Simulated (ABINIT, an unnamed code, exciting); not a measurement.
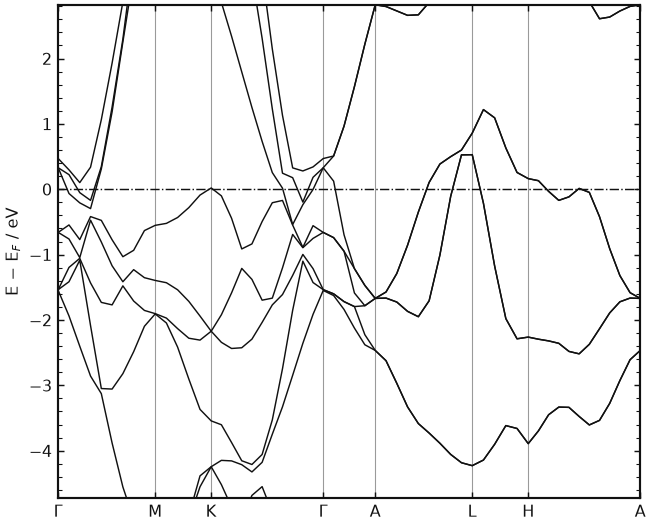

Band structure. Energies are counted from the Fermi level. The path runs straight from each named point to the next.

**Which system does the plot belong to?**
A. CsCl-type TaRu, space group Pm-3m, 2 atoms in the cell (cubic a = 3.187 Å); PBEsol
B. hcp Re, space group P6_3/mmc (No. 194), 2 atoms in the cell (a = 2.761 Å, c = 4.458 Å (hexagonal axes)); r2SCAN
C. fcc Sc, space group Fm-3m (No. 225), 1 atom in the primitive cell (cubic a = 4.520 Å); WC

B. A metal: bands cross the Fermi level along this path. A hexagonal (primitive) lattice: the path Γ–M–K–Γ–A–L–H–A runs through the special points of its Brillouin zone.

ABINIT; r2SCAN, SG15 NC PBE v1.2, no spin polarisation, no spin-orbit coupling, 9×9×5 k mesh, 844 eV cutoff, Fermi-Dirac smearing of 0.05 eV.

The potentials were made for another functional. Spin-orbit coupling is left out, which matters for Re. The k mesh is thin for a metal, so its Fermi level is uncertain. Bands are joined in order of energy, so crossings between the computed points show as kinks or gaps.

Time and hardware: 3 timed runs behind this needed 26 to 47 s of wall time each, on 1 to 4 threads or MPI ranks of various Arm Neoverse and Intel Xeon processors. The hosts were shared, so the times are rough. One program was a development build of the unnamed code.
